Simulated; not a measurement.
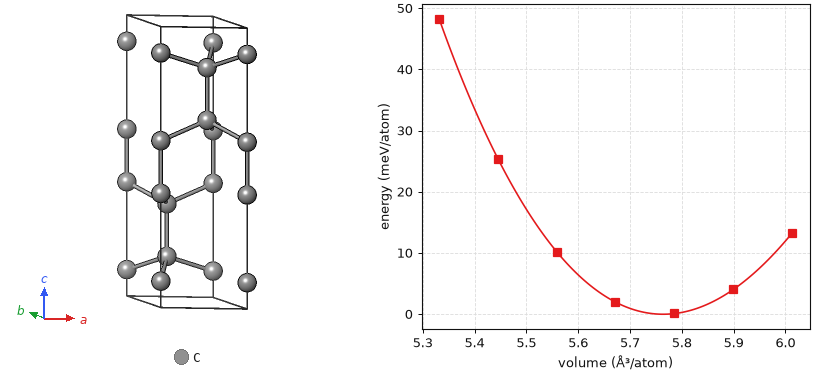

Plotted: energy against volume for C, space group P6_3/mmc (No. 194). The conventional cell is drawn beside the plot.

Starting cell:
```
C
1.0
     2.52210    0.00000    0.00000
    -1.26105    2.18420    0.00000
     0.00000    0.00000    8.23710
C
8
Cartesian
  1.2611 0.7281 6.9501
  0.0000 1.4561 2.8315
  1.2611 0.7281 5.4056
  0.0000 1.4561 1.2870
  0.0000 0.0000 7.4649
  0.0000 0.0000 3.3463
  0.0000 0.0000 4.8908
  0.0000 0.0000 0.7722
```

Computed with an electronic-structure code: plane-wave DFT, no spin polarisation; energies at scaled volumes of the given cell, shape and fractions fixed, counted from the fit's minimum, third-order Birch-Murnaghan fit. Level: rPW86-PBE with rVV10.

- k mesh: 12×12×4
- occupations: Fermi–Dirac
- smearing width: 0.05 eV
- potentials: built-in PAW
- wave cutoff: 420 eV
- density cutoff: 2100 eV

Give the fitted equation-of-state parameters.

Answer. A third-order Birch–Murnaghan fit gives V0 = 5.76 Å³/atom, B0 = 423 GPa and B′ = 3.7.

Limits of the calculation: the functional was run on potentials made for another functional; the atomic fractions, and in a volume scan the shape, are frozen while scaling, which makes layered, chain and framework solids too stiff.

The computed values:

| volume (Å³/atom) | energy (meV/atom) |
| --- | --- |
| 5.3317 | 48.17 |
| 5.4452 | 25.37 |
| 5.5586 | 10.16 |
| 5.6720 | 1.95 |
| 5.7855 | 0.12 |
| 5.8989 | 4.05 |
| 6.0124 | 13.26 |

Time and hardware: a run of the calculation behind this (8 atoms in its input) took 26 s of wall time on 2 threads of Intel Xeon Platinum 8259CL (Skylake/Cascade Lake). The host was shared, so the time is rough. The program was a development build.
